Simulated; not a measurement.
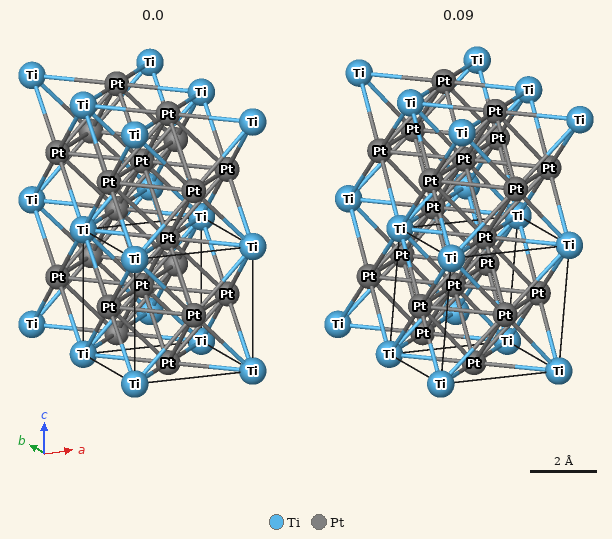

A crystal of TiPt3 (set up in Pm-3m), under shear of c along a (cell held, atoms fixed by symmetry), with energies (extrapolated to zero smearing) counted from the relaxed crystal, which is the row at zero. The picture shows the first and the last member. The picture is a ball-and-stick view of the cell of the calculation, repeated 1 × 2 × 2 with one cell outlined, seen slightly off an axis.

Computed with an electronic-structure code: DFT PBEsol, scalar-relativistic, plane waves, PAW. (plane-wave cutoff 420 eV; k-point mesh 14 × 14 × 14; occupations gaussian; smearing width 0.1 eV; no spin polarisation)

| strain | energy (meV/atom) | a (Å) | c (Å) |
| --- | --- | --- | --- |
| 0.0 | 0.00 | 3.899 | 3.899 |
| 0.015 | 1.63 | 3.899 | 3.900 |
| 0.03 | 6.52 | 3.899 | 3.901 |
| 0.045 | 14.70 | 3.899 | 3.903 |
| 0.06 | ? | ? | ? |
| 0.09 | 59.14 | 3.899 | 3.915 |

> Fill in the missing row.

A parabola through three neighbouring rows (0.03, 0.045, 0.09) gives, with Lagrange weights, (−0.5000)(6.52) + (1.3333)(14.70) + (0.1667)(59.14) = 26.20 meV/atom. The calculation gives 26.17 meV/atom (a = 3.899 Å, c = 3.906 Å). The estimate is 0.03 meV/atom too high. From the first member to the last: Pt–Pt 2.757 → 2.884 Å, Pt–Ti 2.757 → 2.884 Å, Pt–Pt 2.757 → 2.636 Å.

The whole series:

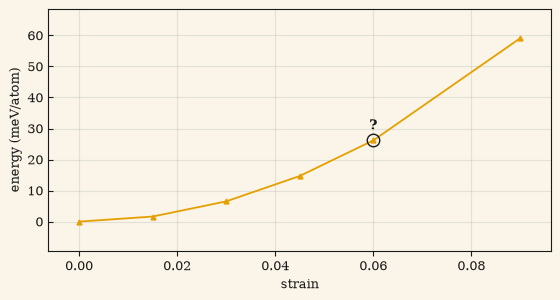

Whether another phase lies lower wasn't checked.

Cost: 6 of the runs behind this (PBEsol single point; inputs of 4 atoms) needed 9.9 s to 1.8 min of wall time each (median 69 s), on one thread of Arm Neoverse V2. Launch command: `dft run input.yaml --threads 1 --pin off --max-ram 2560MiB --backend cpu --events-out ev --progress --plain --runs-dir out`. The hosts were shared with other jobs. The program was a development build.
